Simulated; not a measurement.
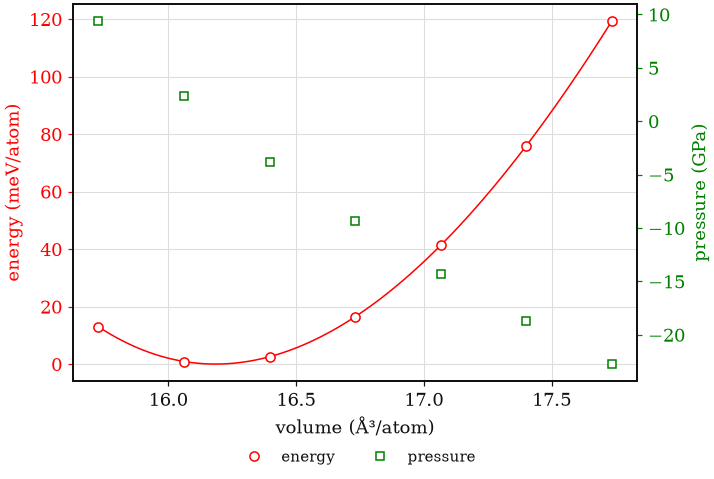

Caption: Energy and pressure against volume for W, space group Fm-3m (No. 225).

A third-order Birch–Murnaghan fit gives V0 = 16.18 Å³/atom, B0 = 304 GPa and B′ = 4.5. The energy is 13 meV/atom at volume 15.73 Å³/atom and 119 meV/atom at 17.73 Å³/atom; the lowest computed point is at volume 16.06 Å³/atom (1 meV/atom), in a single well. The pressure falls from 9.36 GPa at volume 15.73 Å³/atom to −22.75 GPa at 17.73 Å³/atom, and changes sign near 16.19 Å³/atom.

Calculation: plane-wave DFT, no spin polarisation; energies at scaled volumes of the given cell, shape and fractions fixed, counted from the fit's minimum, third-order Birch-Murnaghan fit. Level: r2SCAN.

```csv
setting,value
k mesh,11×11×11
occupations,Fermi–Dirac
smearing width,0.05 eV
potentials,built-in PAW
wave cutoff,500 eV
density cutoff,2000 eV
```

The given structure:
```
CELL_PARAMETERS angstrom
0.00000 2.03000 2.03000
2.03000 0.00000 2.03000
2.03000 2.03000 0.00000
ATOMIC_POSITIONS crystal
W 0.00000 0.00000 0.00000
```

The r2SCAN equation of state behind this took 9.1 s on 2 threads of Arm Neoverse V1. The host was shared, and the program was a development build.
